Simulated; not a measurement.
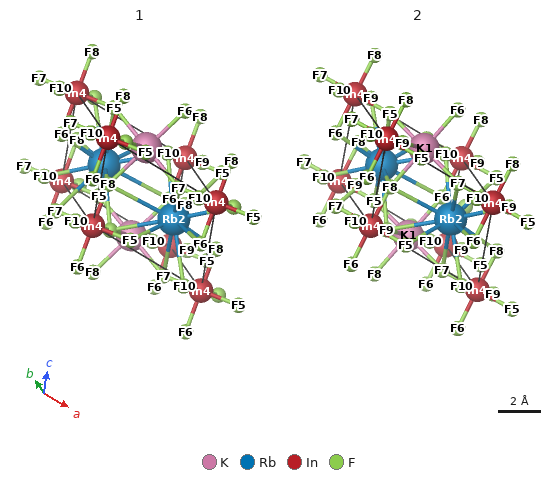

Two geometries of crystalline KRb$_{2}$InF$_{6}$ (built on the database_87 type) (coarse preliminary run), drawn at one scale. One is the start of a relaxation, the other its converged end. Style: ball-and-stick. Shown: the cell of the calculation, slightly off an axis.

Theory: DFT PBE, scalar-relativistic, plane waves, PAW. Set-up: plane-wave cutoff 420 eV; k-point mesh 4 × 4 × 4; occupations gaussian; smearing width 0.1 eV; no spin polarisation; cell and atoms relaxed; force threshold 0.04 eV/Å; at most 70 steps.

**Which of the two is the end point?**

Structure 1 is the relaxed one. Case: structure reported for this formula (I4/m, No. 87). Over 4 accepted moves (5 points after the start) the energy falls by 45.1 meV per atom. Largest force component: 2.4 eV/Å at the start, 0.014 eV/Å at the end. Pressure: 4.96 GPa at the start and 0.25 GPa at the end. At 1 point the geometry stayed and the basis and grid were re-selected for the new cell (energy shift of 3.1 meV per atom at most each time). The largest moves relative to the cell, 0.25 Å, are those of F atoms. K and In and Rb stay in place. Cell: a = b = c 6.428 → 6.549 Å (+1.9 %), α 120.1° → 120.7°, β 120.1° → 120.7°, γ 89.9° → 88.8°. Volume +4.8 %. Some distances before and after: F–Rb 3.445 → 3.699 Å, F–In 1.948 → 2.111 Å, F–K 2.498 → 2.611 Å, F–Rb 3.011 → 2.920 Å. Bond angles that change, for instance: K–F–In 164.4° → 152.1°, Rb–F–Rb 98.2° → 106.4°, Rb–F–In 99.5° → 104.1°. The space group stays I4/m (No. 87). The run took 59 s on 1 thread of Arm Neoverse V2, on a shared host, peak memory 0.5 GiB.
